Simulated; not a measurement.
# Geometry relaxation of Ga$_{2}$HN$_{2}$ (part 2 of 2)

Continued. System: Ga$_{2}$HN$_{2}$ (slab, 5 atoms in the cell). Method: DFT PBE, scalar-relativistic, plane waves, PAW, PAW set soft_1, spin-polarised; cutoff 420 eV, 9×9×1 k-mesh, Gaussian smearing of 0.05 eV, collinear spins. The structure derives from a Materials Project entry. The input holds or restrains some coordinates.

### What the program printed, continued
```
SCF iter   1: F=—  HF=-8347.420629 eV  |F-HF|=—  |Δ(HF+E_count)|=         —  Δρ=1.01e-3 (↑4.14e-4 ↓1.01e-3)  dr2=4.61e-3  dr2_m=4.76e-4  M=0.957 μB ∫|m|=1.012 μB  β_m=1.20  ethr=1.86e-4  p=0.087 e·Å  D=9.20e-2 V/Å  ΔV_dip=-1.76 eV  dr2_dipole=1.07e-3  V_vac-E_F(+/−)=5.32/7.08 eV  ⟨swp⟩=2.4  Hψ=4026  notcnv=0  defer=107
efield: sawtooth ramp at fractional position 0.8398 (handed on by an earlier solve), width 0.0400; the density the first Hamiltonian is built on has a dipole p = 0.087 e·Å; the dipole correction subtracts the counter field D = 9.20e-2 V/Å, which shifts the + side's vacuum level by -1.76 eV against the − side's; the planar-averaged density in the ramp window peaks in size at 2.1e-6 e/Å³
preconditioner: auto → LDOS  [metal: Δε(μ)=0.041 eV  Ē_g=15.089 eV  σ=0.050 eV  W_gap=0.41  n_scr=12 (ndim 8)  ℏωp=17.3 eV  f_vac=0.603  D(μ)=0.81/eV (n_scr^D=4)]
spin=Collinear: LDOS preconditioning applied to the charge; magnetization (m = ρ↑ − ρ↓) channel mixes plain (no charge-response kernel on spin).
SCF iter   2: F=—  HF=-8347.422257 eV  |F-HF|=—  |Δ(HF+E_count)|=   1.63e-3  Δρ=7.38e-4 (↑4.63e-4 ↓7.38e-4)  dr2=8.87e-3  dr2_m=5.29e-5  M=0.952 μB ∫|m|=1.009 μB  β_m=0.30  ethr=1.25e-5  p=0.087 e·Å  D=9.17e-2 V/Å  ΔV_dip=-1.75 eV  dr2_dipole=2.86e-3  V_vac-E_F(+/−)=5.35/7.10 eV  ⟨swp⟩=2.0  Hψ=3119  notcnv=0  defer=107
density mixer auto → msr1: a metal under ldos (density of states about μ 0.54 of a free-electron gas's, 12 screened modes)
SCF iter   3: F=—  HF=-8347.421776 eV  |F-HF|=—  |Δ(HF+E_count)|=   4.81e-4  Δρ=6.33e-4 (↑3.13e-4 ↓6.33e-4)  dr2=4.63e-3  dr2_m=9.02e-5  M=0.955 μB ∫|m|=1.011 μB  β_m=0.65  ethr=1.25e-5  p=0.086 e·Å  D=9.12e-2 V/Å  ΔV_dip=-1.74 eV  dr2_dipole=1.44e-3  V_vac-E_F(+/−)=5.34/7.09 eV  ⟨swp⟩=1.0  Hψ=1863  notcnv=0  defer=107
SCF iter   4: F=—  HF=-8347.421535 eV  |F-HF|=—  |Δ(HF+E_count)|=   2.41e-4  Δρ=1.36e-4 (↑1.19e-4 ↓1.36e-4)  dr2=3.69e-5  dr2_m=1.74e-5  M=0.965 μB ∫|m|=1.020 μB  β_m=0.65  ethr=1.25e-5  p=0.084 e·Å  D=8.92e-2 V/Å  ΔV_dip=-1.70 eV  dr2_dipole=2.88e-7  V_vac-E_F(+/−)=5.35/7.06 eV  ⟨swp⟩=1.4  Hψ=1910  notcnv=0  defer=107
SCF iter   5: F=—  HF=-8347.421577 eV  |F-HF|=—  |Δ(HF+E_count)|=   4.15e-5  Δρ=6.84e-5 (↑6.84e-5 ↓4.80e-5)  dr2=6.96e-6  dr2_m=3.66e-6  M=0.966 μB ∫|m|=1.021 μB  β_m=0.78  ethr=9.98e-8  p=0.084 e·Å  D=8.91e-2 V/Å  ΔV_dip=-1.70 eV  dr2_dipole=3.93e-7  V_vac-E_F(+/−)=5.35/7.06 eV  ⟨swp⟩=2.1  Hψ=2983  notcnv=0  defer=107
SCF iter   6: F=—  HF=-8347.421587 eV  |F-HF|=—  |Δ(HF+E_count)|=   1.03e-5  Δρ=2.73e-5 (↑2.73e-5 ↓2.16e-5)  dr2=3.96e-6  dr2_m=3.39e-7  M=0.966 μB ∫|m|=1.022 μB  β_m=0.75  ethr=1.88e-8  p=0.084 e·Å  D=8.93e-2 V/Å  ΔV_dip=-1.70 eV  dr2_dipole=6.16e-7  V_vac-E_F(+/−)=5.35/7.06 eV  ⟨swp⟩=2.0  Hψ=3404  notcnv=0  defer=107
SCF iter   7: F=—  HF=-8347.421588 eV  |F-HF|=—  |Δ(HF+E_count)|=   7.83e-7  Δρ=9.09e-6 (↑8.53e-6 ↓9.09e-6)  dr2=2.72e-7  dr2_m=3.29e-8  M=0.966 μB ∫|m|=1.022 μB  β_m=0.66  ethr=1.07e-8  p=0.085 e·Å  D=8.94e-2 V/Å  ΔV_dip=-1.71 eV  dr2_dipole=1.76e-10  V_vac-E_F(+/−)=5.35/7.06 eV  ⟨swp⟩=2.0  Hψ=3324  notcnv=0  defer=107
iter 8 did not close the SCF: its close was put off for a magnetic moment that had not settled (scf_convergence_deferred on its scf_iter line)
SCF iter   8: F=-8347.421588 eV  HF=-8347.421588 eV  |F-HF|=8.43e-8  |Δ(HF+E_count)|=   8.77e-9  Δρ=3.71e-6 (↑3.14e-6 ↓3.71e-6)  dr2=2.81e-8  dr2_m=9.78e-9  M=0.966 μB ∫|m|=1.022 μB  β_m=0.68  ethr=2.70e-10  p=0.085 e·Å  D=8.94e-2 V/Å  ΔV_dip=-1.71 eV  dr2_dipole=3.69e-10  V_vac-E_F(+/−)=5.35/7.06 eV  ⟨swp⟩=10.5  Hψ=9675  notcnv=0
iter 9 did not close the SCF: its close was put off for a magnetic moment that had not settled (scf_convergence_deferred on its scf_iter line)
SCF iter   9: F=-8347.421588 eV  HF=-8347.421588 eV  |F-HF|=8.57e-9  |Δ(HF+E_count)|=   9.00e-8  Δρ=1.36e-6 (↑9.87e-7 ↓1.36e-6)  dr2=2.62e-9  dr2_m=1.57e-9  M=0.966 μB ∫|m|=1.022 μB  β_m=0.74  ethr=7.59e-11  p=0.085 e·Å  D=8.94e-2 V/Å  ΔV_dip=-1.71 eV  dr2_dipole=9.28e-12  V_vac-E_F(+/−)=5.35/7.06 eV  ⟨swp⟩=3.9  Hψ=7104  notcnv=0
SCF iter  10: F=-8347.421588 eV  HF=-8347.421588 eV  |F-HF|=1.35e-9  |Δ(HF+E_count)|=   8.54e-9  Δρ=6.37e-7 (↑4.14e-7 ↓6.37e-7)  dr2=2.73e-9  dr2_m=3.25e-10  M=0.966 μB ∫|m|=1.022 μB  ethr=7.07e-12  p=0.085 e·Å  D=8.94e-2 V/Å  ΔV_dip=-1.71 eV  dr2_dipole=9.03e-10  V_vac-E_F(+/−)=5.35/7.06 eV  ⟨swp⟩=2.2  Hψ=6155  notcnv=0
SCF 6 converged in 10 iterations: F = -8347.421588 eV  dr2 = 2.73e-9
relax step   6: F+E_penalty+E_count = -8347.42158783 eV  Δ(F+E_penalty+E_count) = -4.649e-4 eV  max|allowed force component| = 1.999e-2 eV/Å  Δτ_max = 0.0362 Å  (10 SCF iters, accepted)
```

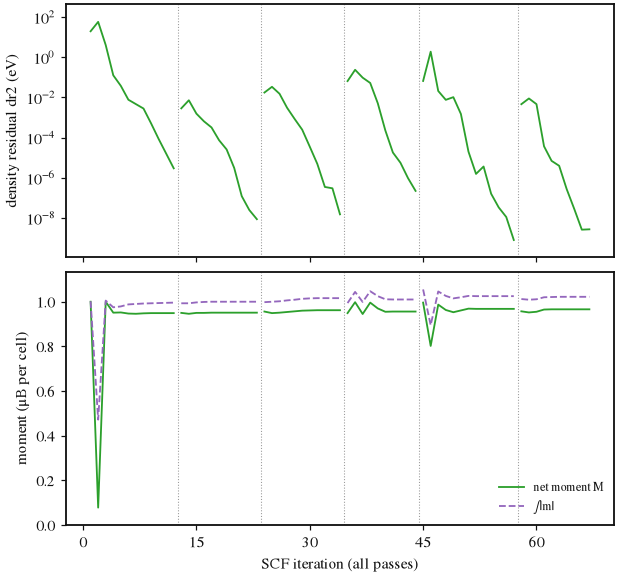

Convergence of the self-consistent field: density residual dr2 and magnetic moment against the SCF iteration. The dotted lines part the SCF passes of the relaxation: geometry steps, rejected trials and re-solves on a re-selected basis. The 6 passes take 10 to 13 iterations each, 67 in all. The net moment starts and ends at 1.0 μB per cell, with excursions between 0.1 and 1.0 on the way.

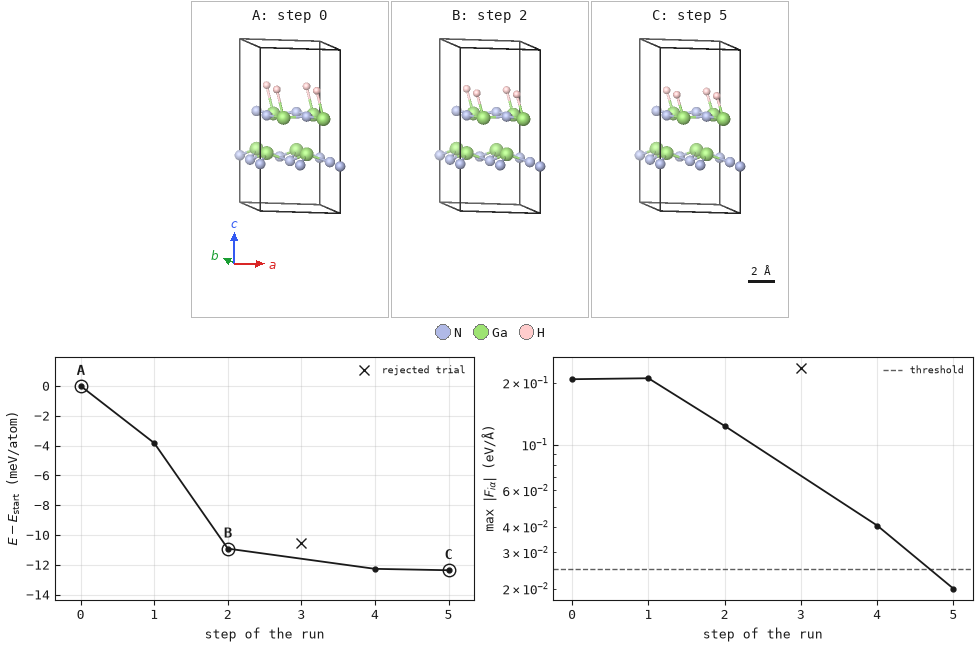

Frames of the restrained relaxation (ball-and-stick view of the 2 × 2 repeat of the cell, with the vacuum cut short, seen slightly off an axis) above the curves, on which the letters mark them (the first geometry is step 0 here and step 1 in the log).

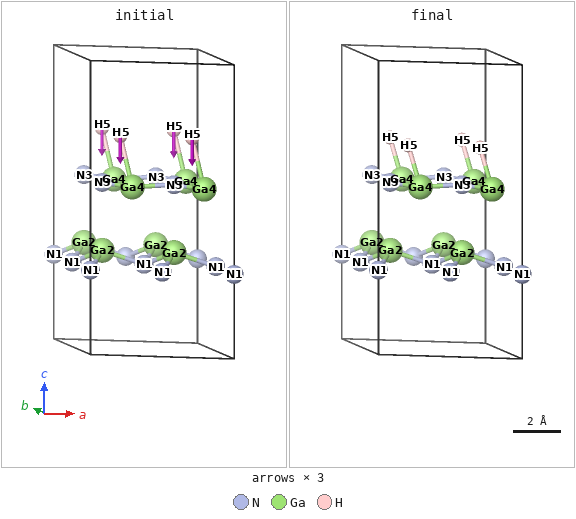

Before (left) and after (right) the restrained relaxation, at one scale (ball-and-stick view of the 2 × 2 repeat of the cell, with the vacuum cut short, seen slightly off an axis). The pink arrows give the displacements, magnified 3 times. The largest move is that of H5, 0.40 Å. N and Ga stay in place. The cell doesn't change. Among the contacts that change: Ga4–H5 2.259 → 1.868 Å. Among the angles that change: N3–Ga4–H5 100.3° → 102.8°, N3–Ga4–H5 76.6° → 74.0°. The energy falls by 12.4 meV per atom in 5 geometry steps. Largest force component left free by the constraints: 0.21 eV/Å at the start, 0.02 eV/Å at the end. The line search rejected the trial step at point 3 (counted from 0) and went back. (Atoms are counted from 1 in the order of the input.)

```
SCF converged after 10 iterations
Magnetization: 0.9660 μB (18.9830 up, 18.0170 down)
Absolute magnetization: 1.0226 μB (∫|ρ↑−ρ↓|, with the PAW one-centre terms)
Spin contamination: 0.0073 ħ² per cell (⟨S²⟩ above its minimum at these occupations)
Per-site moments (μB) at R_I (Å): [(0.05306348439672362, 0.8125014162876896), (-0.00015481384172587683, 0.8125014162876896), (0.2335417521647939, 0.7663263736171269), (0.011710191039356657, 0.7663263736171269), (0.4116338016617543, 0.7705663689366181)]
Free energy (F): -8347.421588 eV
Harris-Foulkes:  -8347.421588 eV  (|F-HF|=1.35e-9)
Internal energy: -8347.420509 eV  (E = F + TS)
E sigma→0 (E₀):  -8347.421049 eV
Entropy (-TS):   -0.001078 eV (-0.216 meV/atom)
Fermi energy:    -1.546112 eV
Dipole field:    D = 0.089353 V/Å  (p = 0.084505 e·Å, saw-weighted, corrected)
Work function:   Φ+ = 5.3488 eV   Φ− = 7.0554 eV
Levels:          The Fermi level and band energies are counted from a zero that moves with the ramp; work functions are not
--- Per-component energies (eV) ---
  E_band       = -434.971027
  E_kinetic    = 485.045409
  E_local      = -24603.122180  (includes V_loc(G=0)·N_el)
  E_nonlocal   = -110.344612
  E_hartree    = 12461.511617
  E_xc         = -249.914946
  E_vxc        = -268.199760  (∫ρ·V_xc dr)
  E_paw        = -4244.322722  (= ΣΔE_a)
  E_vpaw       = -863.908541  (= ΣTr[D̂ρ^β])
  E_aug_tail   = 0.000533  (compensation charges beyond the density's cutoff)
  E_efield     = 0.003775  (sawtooth field / dipole correction)
  E_vefield    = 2.530975  (∫n·V_field dr)
  E_ewald      = 7913.722616
  E_smearing   = -0.001078  (= −TS)
  E_closure    = -0.000000  (closes the sum)
  Σ components = -8347.421588   (vs F -8347.421588, Δ=0.00e0)
--- Forces (eV/Å), atoms counted from 1 ---
  atom   1  N      0.00400631    -0.00465052     2.76271598
  atom   2  Ga    -0.01125100     0.00611294    -2.65532631
  atom   3  N     -0.09355970    -0.04235565    -1.41332646
  atom   4  Ga    -0.05212649    -0.00562475     1.28594407
  atom   5  H      0.15293177     0.04651945     0.01999410
  max |Σ_I F_I| component: 1.47e-6 eV/Å
--- Band table (eV; the first three rows and the last of 82) ---
  k-point 0 ↑: bands = ["-18.4660", "-16.3308", "-16.3276", "-16.1847", "-16.0196", "-16.0115", "-15.5413", "-15.0443", "-15.0432", "-14.8898", "-14.8887", "-14.4628", "-7.5209", "-5.1812", "-3.5954", "-3.5514", "-2.8905", "-1.5302", "-1.5274", "0.0816", "1.2864", "3.4307", "4.4191", "5.0920"]
  k-point 1 ↑: bands = ["-18.3722", "-16.3284", "-16.2949", "-16.1337", "-16.0270", "-16.0211", "-15.4852", "-15.0528", "-15.0312", "-14.8974", "-14.8826", "-14.3585", "-7.3426", "-5.3898", "-4.1736", "-3.8029", "-2.6261", "-2.3313", "-1.7093", "0.3845", "1.9003", "3.6092", "4.6894", "5.3452"]
  k-point 2 ↑: bands = ["-18.1465", "-16.3077", "-16.2061", "-16.0702", "-16.0338", "-16.0258", "-15.2981", "-15.0510", "-15.0080", "-14.9136", "-14.8562", "-14.0429", "-7.0247", "-6.4260", "-4.6329", "-4.3252", "-3.4104", "-2.4064", "-2.1335", "0.7098", "2.7906", "3.9877", "4.9488", "5.4481"]
  k-point 40 ↓: bands = ["-17.6199", "-16.2046", "-16.1130", "-16.0367", "-16.0201", "-15.9354", "-15.0300", "-15.0027", "-14.9292", "-14.7960", "-14.4544", "-13.1543", "-8.5284", "-6.5504", "-5.4879", "-4.3377", "-3.2662", "-2.4839", "-0.8378", "1.0237", "2.5919", "4.3847", "5.2768", "6.0838"]
--- Relaxed structure (6 steps of the walk, 5 accepted, 0 SCFs on fresh bases) ---
  F+E_penalty+E_count = -8347.42158783 eV   max|allowed force component| = 1.999e-2 eV/Å
  atoms:
    - { symbol: N, position: [0.0, 0.0, 0.2094230155] }
    - { symbol: Ga, position: [0.3333333333, 0.6666666667, 0.24379806540000004] }
    - { symbol: N, position: [0.3333333333, 0.6666666667, 0.3979088303] }
    - { symbol: Ga, position: [0.6666666666999999, 0.3333333333, 0.39522084770000004] }
    - { symbol: H, position: [0.49999999999999983, 1.3333333333, 0.4889096459727974] }
--- Löwdin populations: 5 sites ---
  site symbol       q [e]    m [muB]
     0      N      5.6107     0.0762
     1     Ga     12.3393    -0.0155
     2      N      5.7069     0.3157
     3     Ga     12.2675     0.0149
     4      H      0.9721     0.5673
  spilling = 0.002798 (of n_electrons = 37.000000)
```

### File populations.tsv
```
# site	symbol	l	j	q_up	q_dn
# orbitals = lowdin
# n_electrons = 37.000000
# spilling = 0.002798
0	N	0_2S	-	0.783125	0.781716
0	N	1_2P	-	2.060305	1.985507
1	Ga	0_4S	-	0.467316	0.472557
1	Ga	1_4P	-	0.701182	0.712005
1	Ga	2_3D	-	4.993400	4.992802
2	N	0_2S	-	0.735660	0.711062
2	N	1_2P	-	2.275669	1.984544
3	Ga	0_4S	-	0.404542	0.416593
3	Ga	1_4P	-	0.745395	0.722633
3	Ga	2_3D	-	4.991258	4.987083
4	H	0_1S	-	0.769724	0.202382
```

### Trajectory as extended XYZ (Å, eV, eV/Å), 6 frames, from step=1 to step=6
```
5
Lattice="3.2165 0.0000 0.0000 -1.6083 2.7856 0.0000 0.0000 0.0000 19.1001" Properties=species:S:1:pos:R:3:forces:R:3 step=1 energy=-8347.35979
N     0.0000    0.0000    4.0000    0.0008  -0.0016   2.7357
Ga    0.0000    1.8571    4.6566   -0.0039   0.0021  -2.6537
N     0.0000    1.8571    7.6001   -0.0505   0.0016  -0.8100
Ga    1.6083    0.9285    7.5488   -0.0585  -0.0071   0.9364
H    -0.5361    3.7141    9.7432    0.1120   0.0050  -0.2081
5
Lattice="3.2165 0.0000 0.0000 -1.6083 2.7856 0.0000 0.0000 0.0000 19.1001" Properties=species:S:1:pos:R:3:forces:R:3 step=2 energy=-8347.37893
N     0.0000    0.0000    4.0000    0.0018  -0.0024   2.7404
Ga    0.0000    1.8571    4.6566   -0.0049   0.0027  -2.6547
N     0.0000    1.8571    7.6001   -0.0622  -0.0016  -0.9111
Ga    1.6083    0.9285    7.5488   -0.0650  -0.0083   1.0357
H    -0.5361    3.7141    9.6522    0.1304   0.0096  -0.2103
5
Lattice="3.2165 0.0000 0.0000 -1.6083 2.7856 0.0000 0.0000 0.0000 19.1001" Properties=species:S:1:pos:R:3:forces:R:3 step=3 energy=-8347.41434
N     0.0000    0.0000    4.0000    0.0056  -0.0052   2.7583
Ga    0.0000    1.8571    4.6566   -0.0082   0.0046  -2.6634
N     0.0000    1.8571    7.6001   -0.0982  -0.0112  -1.1793
Ga    1.6083    0.9285    7.5488   -0.0588  -0.0117   1.2077
H    -0.5361    3.7141    9.4572    0.1595   0.0236  -0.1234
5
Lattice="3.2165 0.0000 0.0000 -1.6083 2.7856 0.0000 0.0000 0.0000 19.1001" Properties=species:S:1:pos:R:3:forces:R:3 step=4 energy=-8347.41250 accepted=F
N     0.0000    0.0000    4.0000    0.0035  -0.0050   2.7410
Ga    0.0000    1.8571    4.6566   -0.0125   0.0069  -2.6284
N     0.0000    1.8571    7.6001   -0.1092  -0.0525  -1.5747
Ga    1.6083    0.9285    7.5488   -0.0040  -0.0064   1.2250
H    -0.5361    3.7141    9.2622    0.1221   0.0570   0.2370
5
Lattice="3.2165 0.0000 0.0000 -1.6083 2.7856 0.0000 0.0000 0.0000 19.1001" Properties=species:S:1:pos:R:3:forces:R:3 step=5 energy=-8347.42112
N     0.0000    0.0000    4.0000    0.0049  -0.0051   2.7679
Ga    0.0000    1.8571    4.6566   -0.0103   0.0057  -2.6647
N     0.0000    1.8571    7.6001   -0.0967  -0.0316  -1.3338
Ga    1.6083    0.9285    7.5488   -0.0566  -0.0074   1.2712
H    -0.5361    3.7141    9.3744    0.1587   0.0384  -0.0405
5
Lattice="3.2165 0.0000 0.0000 -1.6083 2.7856 0.0000 0.0000 0.0000 19.1001" Properties=species:S:1:pos:R:3:forces:R:3 step=6 energy=-8347.42159
N     0.0000    0.0000    4.0000    0.0040  -0.0047   2.7627
Ga    0.0000    1.8571    4.6566   -0.0113   0.0061  -2.6553
N     0.0000    1.8571    7.6001   -0.0936  -0.0424  -1.4133
Ga    1.6083    0.9285    7.5488   -0.0521  -0.0056   1.2859
H    -0.5361    3.7141    9.3382    0.1529   0.0465   0.0200
```

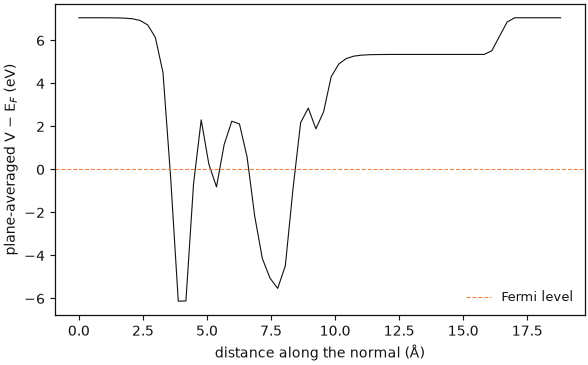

Plane average of the electrostatic potential energy of an electron across the cell, from the Fermi level. The vacuum level lies 5.35 eV above the Fermi level on the upper side and 7.06 eV on the lower.

The run was set up as follows.

### The input
```yaml
crystal:
  lattice:
    - [3.2165072889, 0.0, 0.0]
    - [-1.6082536444, 2.7855770236, 0.0]
    - [0.0, 0.0, 19.1000974262]
  atoms:
    - { symbol: "N", position: [0.0, 0.0, 0.2094230155] }
    - { symbol: Ga, position: [0.3333333333, 0.6666666667, 0.2437980654] }
    - { symbol: "N", position: [0.3333333333, 0.6666666667, 0.3979088303] }
    - { symbol: Ga, position: [0.6666666667, 0.3333333333, 0.3952208477] }
    - { symbol: H, position: [0.5, 1.3333333333, 0.5101118706], spin: 1.0 }
basis:
  ecutwfc: 420
kpoints:
  mp_grid: { grid: [9, 9, 1] }
hamiltonian:
  xc: pbe
  pseudopotentials: { kind: paw, paw: { folder: soft_1 } }
scf:
  occupations: { method: gaussian, width: 0.05 }
output:
  forces: true
  eigenvalues: true
  populations: true
magnetization:
  spin_polarized: true
relax:
  adjacent_minimum: "off"
  f_tol: 0.025
  max_steps: 16
  constraints: [{ sites: [0, 1, 2, 3] }, { sites: [4], fix: xy }]
efield:
  axis: 3
  dipole_correction: true
  ramp_width: 0.04
```

Run as:
```bash
dft run input.yaml --threads 1 --pin off --max-ram 3072MiB --backend cpu --events-out ev --progress --plain --runs-dir out
```

### Results in brief

```json
{"quantity": "outcome", "value": "converged under the restraints of the input"}
{"quantity": "electrons treated", "value": "37"}
{"quantity": "free energy", "value": "−8347.4216 eV"}
{"quantity": "work function, top face", "value": "5.35 eV"}
{"quantity": "work function, bottom face", "value": "7.06 eV"}
{"quantity": "Fermi energy", "value": "−1.546 eV"}
{"quantity": "gap on the k-point mesh", "value": "none (metallic)"}
{"quantity": "net moment of the cell", "value": "0.97 μB"}
{"quantity": "integrated absolute moment", "value": "1.02 μB"}
{"quantity": "final volume", "value": "171.13 Å³"}
{"quantity": "work function (upper face)", "value": "5.35 eV"}
{"quantity": "largest force (length of the vector) at the end, held atoms and coordinates included", "value": "2.763 eV/Å"}
{"quantity": "hardware", "value": "1 thread of Arm Neoverse V1, 24 GiB of memory available, shared host"}
{"quantity": "wall time", "value": "4.5 min"}
{"quantity": "peak memory", "value": "0.57 GiB"}
```
